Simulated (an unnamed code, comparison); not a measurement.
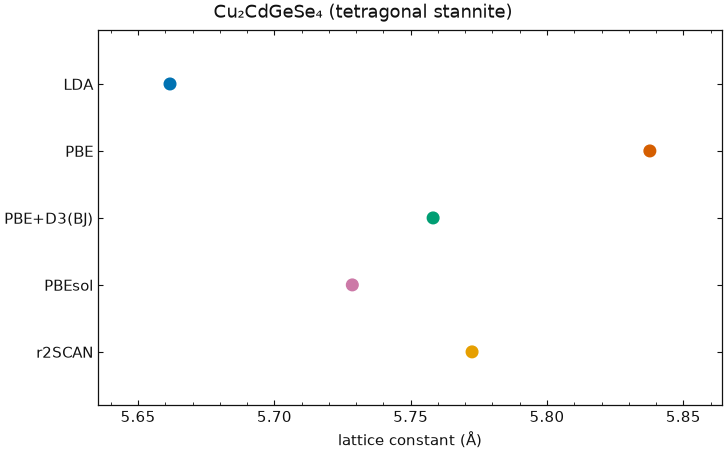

The plot gives the lattice constant a (I-42m, standard setting) of Cu₂CdGeSe₄ (tetragonal stannite), space group I-42m (No. 121) by several levels of theory; the measured value is left out.

Computed with the unnamed code: density functional and related methods for the ideal system with static nuclei, beside a published experiment.

The measurement: diffraction; low-temperature modification, earlier experiment.

Settings: LDA: 420 eV, k mesh 10×10×10, own relaxed cell; PBE: 420 eV, k mesh 10×10×10, own relaxed cell; PBE+D3(BJ): 420 eV, k mesh 10×10×10, own relaxed cell; PBEsol: 420 eV, k mesh 10×10×10, own relaxed cell; r2SCAN: 500 eV, k mesh 10×10×10, own relaxed cell.

**What does the experiment give, and which level comes nearest?**

The measured value is 5.7482 ± 0.0002 Å. Nearest: PBE+D3(BJ). From nearest to farthest: PBE+D3(BJ) 5.758 (+0.2 %); PBEsol 5.729 (−0.3 %); r2SCAN 5.773 (+0.4 %); LDA 5.662 (−1.5 %); PBE 5.838 (+1.6 %) (values in Å). The measurement lies within the span of the levels: LDA falls short and PBE overshoots, the usual pattern of over- and underbinding.

Keep in mind: measured value quoted from an earlier experiment; about the measurement and the calculation: same quantity, same phase and setting; measured cell beside the static one.

Notes kept with the whole set of runs made for this paper; some concern runs or levels that aren't shown here:
- Levels with a program named in square brackets are cheap methods (force fields, semi-empirical and tight-binding models, small bases), run as shipped; force fields were fitted by their makers to measured properties of such substances, so their agreement is no prediction.
- Functionals with unscreened exact exchange ran on a coarse mesh, on which their gaps converge slowly.
- Levels not marked +SOC leave out spin-orbit coupling, which matters for the bands of elements this heavy.
- The levels marked 'coarse k mesh' or 'cutoff lowered' are unconverged on purpose, to show what the saving costs.
- The levels differ in their occupations: smearing of 0.1 eV for LDA, PBE, PBE+D3(BJ), PBEsol, r2SCAN; smearing of 0.02 eV for LDA, PBE, PBE+SOC, r2SCAN, HSE06; fixed occupations for PBE0.

Run times: 12 of the runs behind this (unnamed code; inputs of 8 atoms) took 6.2 s to 4.2 min of wall time each (median 2.3 min), on 4 to 8 threads of Intel Xeon 6975P-C (Granite Rapids) or Intel Xeon Platinum 8488C (Sapphire Rapids). Among them: PBE single point, 6.2 s on 4 threads; PBE band structure, 8.9 s on 8 threads; HSE06 single point, 2.2 min on 8 threads; LDA cell relaxation, 3.1 min on 4 threads; PBEsol cell relaxation, 3.7 min on 4 threads; r2SCAN cell relaxation, 4.2 min on 4 threads. This isn't a like-for-like benchmark. The hosts were shared, so the times are rough. The unnamed code was a development build.
